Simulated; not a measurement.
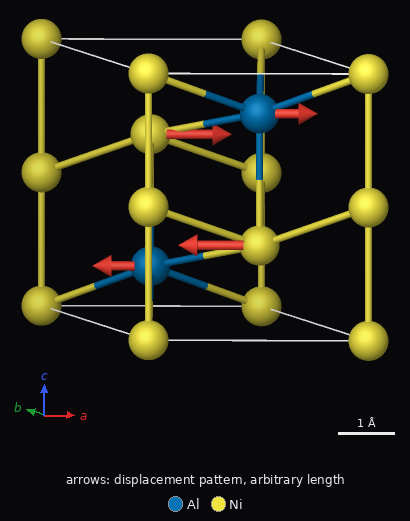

Normal modes of solid AlNi₂, space group P-3m1 (No. 164), at the zone centre. The optical levels lie at 131, 149 (×2), 163, 167 (×2), 243 (×2), 281, 318, 342, 350 (×2), 362 (×2) cm⁻¹. One mode is drawn. Displacements are drawn as red arrows; their common scale and sign are arbitrary. Style: ball-and-stick. Shown: the cell of the calculation, from a free direction.

Level of theory: DFT LDA, scalar-relativistic, plane waves, PAW. Set-up: plane-wave cutoff 420 eV; k-point mesh 12 × 12 × 8; occupations fermi dirac; smearing width 0.15 eV; no spin polarisation.

The frequencies depend somewhat on the k-mesh and the smearing.

To which level does it belong?

The level at 149 cm⁻¹. This is the E_g mode (doubly degenerate; one member of the set is drawn), optical level 2 of 10, counted from below, Raman-active by symmetry. The Ni (1b) and Ni (1a) atoms stay at rest; atoms of one kind move against one another, with no net shift of any sublattice; the kinetic energy is shared as Ni 84 %, Al 16 %.

Limits of the set-up: an element that often carries a moment was run without spin polarisation.

Time and hardware: the LDA phonon run behind this took 9 min (wall time) on 2 threads of Arm Neoverse V2, with a peak memory of 3.1 GiB. Launch command: `dft run input.yaml --threads 2 --pin off --max-ram 6144MiB --backend cpu --events-out ev --progress --plain --runs-dir out`. The host was shared, so the time is rough. The program was a development build.
